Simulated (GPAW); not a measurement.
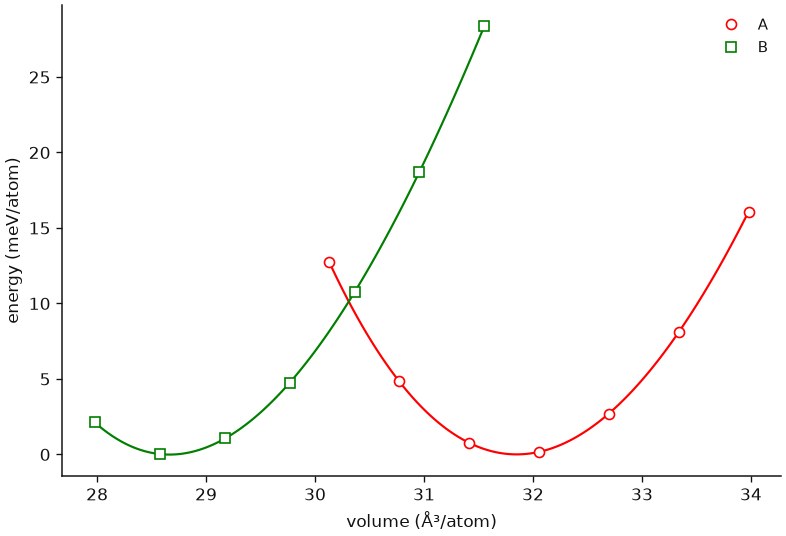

The figure compares two calculations of the energy against volume, each curve from its own zero. The first is for TePb, space group Pm-3m (No. 221).

The cell holds 2 atoms.

Method: PAW DFT in plane waves, on a grid or in atomic orbitals, no spin polarisation; energies at scaled volumes of the given cell, shape and fractions fixed, counted from the fit's minimum, third-order Birch-Murnaghan fit (GPAW 26.7.0). Level: PBE.

| setting | value |
| --- | --- |
| k mesh | 7×7×7 |
| occupations | Fermi–Dirac |
| smearing width | 0.05 eV |
| potentials | GPAW PAW data sets (gpaw data 1.2.1) |
| wave cutoff | 600 eV |
| program settings | basis pw |

In the second, Pb is replaced by Sn on all its sites, which gives SnTe in the same structure.

**Which of A and B is the second calculation, and what did the change do?**

B. The equilibrium volume falls from 31.85 to 28.66 Å³/atom (−10 %) and the bulk modulus falls from 40.2 to 39.3 GPa (−2.2 %).

For TePb, limits of the calculation: spin-orbit coupling left out, heavy elements.

V0 and the bulk modulus come from third-order Birch–Murnaghan fits.

Cost: of two timed runs behind this (PBE equation of state; inputs of 2 atoms), the shorter needed 88 s of wall time and the longer 1.7 min, on one thread of Arm Neoverse V1 or Intel Xeon Platinum 8488C (Sapphire Rapids). The hosts were shared with other jobs.
